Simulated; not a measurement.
# Run report: PdCl₂, geometry relaxation (part 2 of 2)

Continued. System: PdCl₂ (R-3, 18 atoms in the cell). Method: DFT PBE, scalar-relativistic, plane waves, PAW, no spin polarisation; cutoff 420 eV, 6×6×6 k-mesh, Gaussian smearing of 0.02 eV. The structure derives from a Materials Project entry. It belongs to a series of runs on one base structure; here: structure listed in a database for this formula (R-3, No. 148).

Geometry of the input (Å; fractional positions):
```
7.0484  4.0694  3.1509
-7.0484  4.0694  3.1509
0.0000  -8.1388  3.1509
Pd 0.7027  0.9648  0.8999
Pd 0.9648  0.8999  0.7027
Pd 0.8999  0.7027  0.9648
Pd 0.2973  0.0352  0.1001
Pd 0.0352  0.1001  0.2973
Pd 0.1001  0.2973  0.0352
Cl 0.7406  0.0645  0.1954
Cl 0.0645  0.1954  0.7406
Cl 0.1954  0.7406  0.0645
Cl 0.2594  0.9355  0.8046
Cl 0.9355  0.8046  0.2594
Cl 0.8046  0.2594  0.9355
Cl 0.1334  0.3927  0.3287
Cl 0.3287  0.1334  0.3927
Cl 0.3927  0.3287  0.1334
Cl 0.8666  0.6073  0.6713
Cl 0.6713  0.8666  0.6073
Cl 0.6073  0.6713  0.8666
```

**Output, continued**
```
  k-point 1: bands = ["-81.2570", "-81.2559", "-81.2559", "-81.2559", "-81.2553", "-81.2553", "-47.2756", "-47.2756", "-47.2753", "-47.2689", "-47.2689", "-47.2687", "-47.2670", "-47.2668", "-47.2668", "-47.2603", "-47.2600", "-47.2600", "-46.4369", "-46.4247", "-46.4245", "-46.4245", "-46.4187", "-46.4187", "-12.7385", "-12.3654", "-12.3558", "-12.3411", "-12.1405", "-12.1351", "-12.0049", "-11.9991", "-11.9972", "-11.9835", "-11.9505", "-11.9494", "-2.5600", "-2.5462", "-2.3457", "-2.3348", "-2.3266", "-2.3181", "-2.2689", "-2.2547", "-2.2363", "-2.1949", "-2.1318", "-1.7385", "-1.7331", "-1.6188", "-1.6111", "-1.6073", "-1.0477", "-1.0078", "-0.9823", "-0.9707", "-0.9547", "-0.9040", "-0.7889", "-0.7433", "-0.7240", "-0.2361", "-0.2310", "-0.2126", "-0.1827", "-0.1761", "0.4699", "0.6912", "0.6976", "0.7118", "0.9025", "0.9540", "0.9567", "1.1609", "1.1623", "1.1718", "1.2083", "1.2538", "1.2619", "1.3004", "1.3137", "1.3281", "1.7815", "1.8219", "1.8499", "1.9052", "1.9211", "2.0274", "2.0306", "2.0404", "2.0444", "2.0508", "2.1557", "2.1745", "2.2112", "2.3223", "3.8587", "3.8653", "3.8784", "4.0645", "4.0803", "4.0982", "6.8673", "7.1856", "8.6270", "8.9272", "8.9949", "9.5387", "9.6994", "9.7413", "9.7918", "9.9075", "10.0595", "10.2328", "10.2939", "10.5035"]
  k-point 2: bands = ["-81.2570", "-81.2559", "-81.2559", "-81.2559", "-81.2553", "-81.2553", "-47.2756", "-47.2756", "-47.2753", "-47.2689", "-47.2689", "-47.2687", "-47.2670", "-47.2668", "-47.2668", "-47.2603", "-47.2600", "-47.2600", "-46.4369", "-46.4247", "-46.4246", "-46.4245", "-46.4187", "-46.4187", "-12.7243", "-12.3857", "-12.3551", "-12.3482", "-12.1434", "-12.1281", "-12.0040", "-12.0009", "-11.9940", "-11.9834", "-11.9488", "-11.9458", "-2.5600", "-2.5080", "-2.3603", "-2.3259", "-2.3162", "-2.3086", "-2.2939", "-2.2489", "-2.2376", "-2.2215", "-2.0701", "-1.7449", "-1.7282", "-1.6459", "-1.6165", "-1.5986", "-1.1125", "-1.0269", "-0.9935", "-0.9631", "-0.9441", "-0.8585", "-0.7746", "-0.7432", "-0.7173", "-0.2303", "-0.2176", "-0.2130", "-0.1904", "-0.1732", "0.4758", "0.6685", "0.6902", "0.7333", "0.7736", "0.9089", "0.9259", "1.1476", "1.1644", "1.1721", "1.2125", "1.2378", "1.2582", "1.2879", "1.3154", "1.3330", "1.7709", "1.8722", "1.8875", "1.9107", "1.9893", "2.0193", "2.0359", "2.0486", "2.0560", "2.0610", "2.1262", "2.1631", "2.2581", "2.3075", "3.8327", "3.8629", "3.8864", "4.0788", "4.0975", "4.1415", "6.9687", "7.3407", "8.3483", "8.7466", "8.9107", "9.3483", "9.6492", "9.8069", "9.9122", "9.9941", "10.0551", "10.2567", "10.3372", "10.6022"]
  k-point 39: bands = ["-81.2570", "-81.2559", "-81.2559", "-81.2559", "-81.2553", "-81.2553", "-47.2756", "-47.2756", "-47.2753", "-47.2689", "-47.2689", "-47.2687", "-47.2670", "-47.2668", "-47.2668", "-47.2603", "-47.2600", "-47.2600", "-46.4368", "-46.4247", "-46.4246", "-46.4246", "-46.4186", "-46.4186", "-12.6821", "-12.4014", "-12.4014", "-12.3533", "-12.1227", "-12.1227", "-12.0067", "-12.0067", "-11.9972", "-11.9830", "-11.9447", "-11.9447", "-2.4019", "-2.4013", "-2.4013", "-2.3206", "-2.3206", "-2.3116", "-2.2970", "-2.2327", "-2.2327", "-2.1941", "-1.9941", "-1.7295", "-1.7295", "-1.6375", "-1.6211", "-1.6211", "-1.1361", "-1.1294", "-1.1294", "-0.9336", "-0.9336", "-0.9200", "-0.8204", "-0.8204", "-0.7185", "-0.2298", "-0.2298", "-0.2125", "-0.1848", "-0.1848", "0.5069", "0.6808", "0.6808", "0.6887", "0.7262", "0.7347", "0.7347", "1.1465", "1.1478", "1.1478", "1.2407", "1.2469", "1.2469", "1.2954", "1.2954", "1.3290", "1.8018", "1.8018", "1.9657", "2.0032", "2.0058", "2.0058", "2.0800", "2.0800", "2.1229", "2.1552", "2.1552", "2.1639", "2.3038", "2.3038", "3.8252", "3.9620", "3.9620", "4.1503", "4.1503", "4.1573", "6.6558", "8.4176", "8.4176", "8.5959", "8.6296", "9.2669", "9.2669", "9.6563", "9.8199", "9.8199", "9.8800", "9.8800", "10.3615", "10.7325"]
--- Relaxed structure (1 steps of the walk, 1 accepted, 1 SCFs on fresh bases) ---
  F+E_penalty+E_count = -54800.16266443 eV   max|allowed force component| = 2.522e-3 eV/Å   (the final SCF, on the basis selected at the relaxed cell)
  cell:  # Å, volume = 542.2573 Å³
    - [7.048380668736171, 4.069384476462449, 3.1509104207784753]
    - [-7.048380668736171, 4.069384476462449, 3.1509104207784753]
    - [0.0, -8.1387689528749, 3.1509104208430494]
  atoms:
    - { symbol: Pd, position: [0.7026605206000001, 0.9647680708000002, 0.8998660123999999] }
    - { symbol: Pd, position: [0.9647680707999999, 0.8998660124, 0.7026605206] }
    - { symbol: Pd, position: [0.8998660124000001, 0.7026605206000001, 0.9647680708000002] }
    - { symbol: Pd, position: [0.29733947939999994, 0.035231929199999984, 0.10013398760000003] }
    - { symbol: Pd, position: [0.03523192920000001, 0.1001339876, 0.2973394794] }
    - { symbol: Pd, position: [0.1001339876, 0.29733947940000005, 0.03523192920000001] }
    - { symbol: Cl, position: [0.7405701150999999, 0.06450363679999999, 0.19543556499999998] }
    - { symbol: Cl, position: [0.06450363680000004, 0.19543556500000003, 0.7405701151] }
    - { symbol: Cl, position: [0.19543556499999992, 0.7405701151, 0.06450363679999999] }
    - { symbol: Cl, position: [0.2594298849000001, 0.9354963632, 0.8045644350000001] }
    - { symbol: Cl, position: [0.9354963632, 0.8045644349999999, 0.25942988490000013] }
    - { symbol: Cl, position: [0.8045644349999999, 0.25942988489999996, 0.9354963631999998] }
    - { symbol: Cl, position: [0.13343535459999997, 0.39271089700000006, 0.3287025793] }
    - { symbol: Cl, position: [0.3287025793, 0.13343535460000003, 0.39271089699999995] }
    - { symbol: Cl, position: [0.39271089700000006, 0.3287025793, 0.1334353546] }
    - { symbol: Cl, position: [0.8665646454, 0.6072891030000002, 0.6712974207] }
    - { symbol: Cl, position: [0.6712974207, 0.8665646454, 0.6072891029999998] }
    - { symbol: Cl, position: [0.6072891030000002, 0.6712974207, 0.8665646453999999] }
```

**Trajectory as extended XYZ (Å, eV, eV/Å), 2 frames, from step=1 to step=2**
```
18
Lattice="7.0484 4.0694 3.1509 -7.0484 4.0694 3.1509 0.0000 -8.1388 3.1509" Properties=species:S:1:pos:R:3:forces:R:3 step=1 energy=-54800.16266 pressure_GPa=0.00
Pd   -1.8474   -0.5384    8.0893   -0.0012   0.0006   0.0025
Pd    0.4575    1.8691    8.0893    0.0012   0.0007   0.0025
Pd    1.3900   -1.3307    8.0893    0.0000  -0.0014   0.0025
Pd    1.8474    0.5384    1.3634    0.0012  -0.0006  -0.0025
Pd   -0.4575   -1.8691    1.3634   -0.0012  -0.0007  -0.0025
Pd   -1.3900    1.3307    1.3634    0.0000   0.0014  -0.0025
Cl    4.7652    1.6856    3.1525    0.0005  -0.0002   0.0006
Cl   -0.9229   -4.9695    3.1525   -0.0004  -0.0003   0.0006
Cl   -3.8423    3.2840    3.1525    0.0000   0.0005   0.0006
Cl   -4.7652   -1.6856    6.3002   -0.0005   0.0002  -0.0006
Cl    0.9229    4.9695    6.3002    0.0004   0.0003  -0.0006
Cl    3.8423   -3.2840    6.3002    0.0000  -0.0005  -0.0006
Cl   -1.8275   -0.5341    2.6936    0.0015   0.0009   0.0019
Cl    1.3763   -1.3156    2.6936   -0.0015   0.0008   0.0019
Cl    0.4512    1.8497    2.6936    0.0000  -0.0017   0.0019
Cl    1.8275    0.5341    6.7592   -0.0015  -0.0009  -0.0019
Cl   -1.3763    1.3156    6.7592    0.0015  -0.0008  -0.0019
Cl   -0.4512   -1.8497    6.7592    0.0000   0.0017  -0.0019
18
Lattice="7.0484 4.0694 3.1509 -7.0484 4.0694 3.1509 0.0000 -8.1388 3.1509" Properties=species:S:1:pos:R:3:forces:R:3 step=2 energy=-54800.16266 pressure_GPa=0.00
Pd   -1.8474   -0.5384    8.0893   -0.0012   0.0006   0.0025
Pd    0.4575    1.8691    8.0893    0.0012   0.0007   0.0025
Pd    1.3900   -1.3307    8.0893    0.0001  -0.0014   0.0025
Pd    1.8474    0.5384    1.3634    0.0012  -0.0006  -0.0025
Pd   -0.4575   -1.8691    1.3634   -0.0012  -0.0007  -0.0025
Pd   -1.3900    1.3307    1.3634   -0.0001   0.0014  -0.0025
Cl    4.7652    1.6856    3.1525    0.0005  -0.0002   0.0006
Cl   -0.9229   -4.9695    3.1525   -0.0004  -0.0003   0.0006
Cl   -3.8423    3.2840    3.1525   -0.0001   0.0005   0.0006
Cl   -4.7652   -1.6856    6.3002   -0.0005   0.0002  -0.0006
Cl    0.9229    4.9695    6.3002    0.0004   0.0003  -0.0006
Cl    3.8423   -3.2840    6.3002    0.0001  -0.0005  -0.0006
Cl   -1.8275   -0.5341    2.6936    0.0014   0.0009   0.0019
Cl    1.3763   -1.3156    2.6936   -0.0015   0.0008   0.0019
Cl    0.4512    1.8497    2.6936    0.0000  -0.0017   0.0019
Cl    1.8275    0.5341    6.7592   -0.0014  -0.0009  -0.0019
Cl   -1.3763    1.3156    6.7592    0.0015  -0.0008  -0.0019
Cl   -0.4512   -1.8497    6.7592    0.0000   0.0017  -0.0019
```

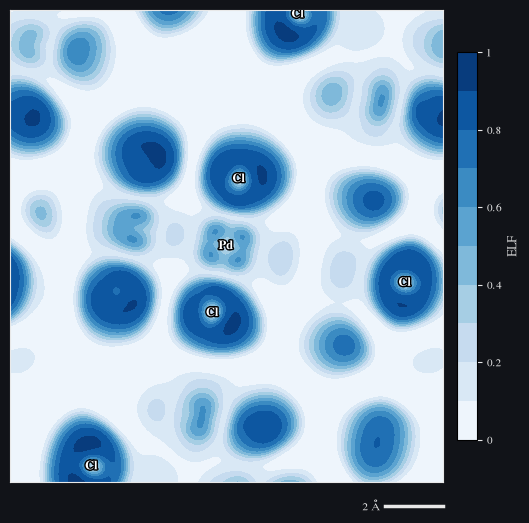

Figure 1. ELF on the (011) plane of the conventional cell. Pd–Cl (2.34 Å): the ELF is about 0.35 at the midpoint. The strong features right at Pd lie inside the PAW spheres (semicore, d or f shells) and say nothing about bonding. In a PAW calculation such maps are meaningful between the atoms, not at the nuclei.

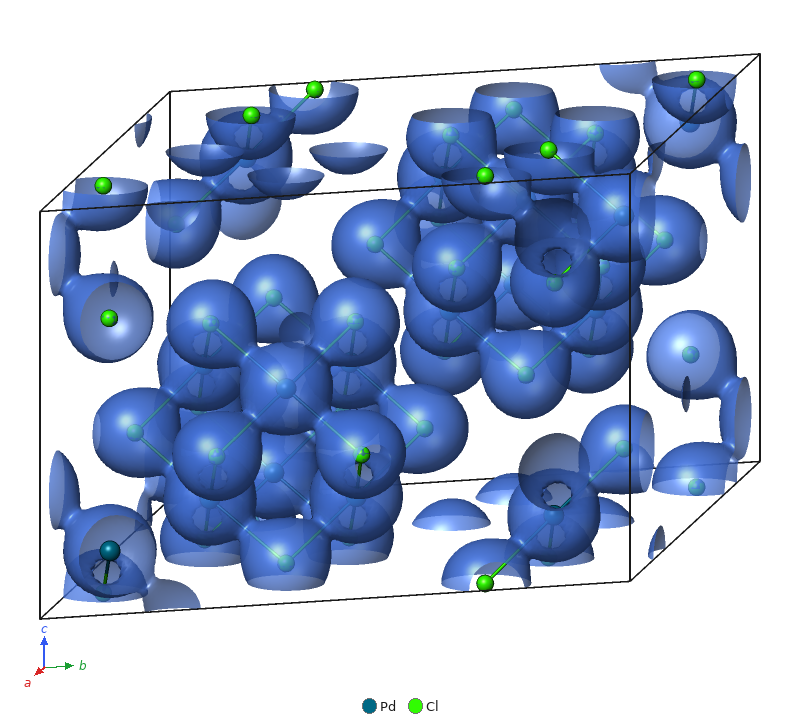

Figure 2. Isosurface of the valence pseudo-density at 0.5 e/Å³ (blue), seen slightly off an axis. Sticks mark near contacts. The outline is the cell set on symmetry axes. At this value the density breaks into separate islands; it holds about 80 % of the electrons treated as valence (semicore included). On the grid the lowest density along these lines, outside the cores, is 0.59 e/Å³ (Pd–Cl, 2.33 Å).

**Results in brief**

| quantity | value |
| --- | --- |
| outcome | converged |
| space group (tolerance 0.01 Å) | R-3 (148) |
| electrons treated | 192 |
| free energy | −54800.1627 eV |
| Fermi energy | 3.084 eV |
| gap on the k-point mesh | 1.47 eV |
| pressure | 0.00 GPa |
| final volume | 542.26 Å³ |
| largest force (length of the vector) at the end | 0.003 eV/Å |
| final cell | a = 8.727 Å, b = 8.727 Å, c = 8.727 Å, α = 107.73°, β = 107.73°, γ = 107.73° |
| wall time | 74 s (CPU time 4.7 min) |
| peak memory | 2.6 GiB |

Hardware used: 4 threads of Intel Xeon 6975P-C (Granite Rapids). The host was shared, and the program was a development build.
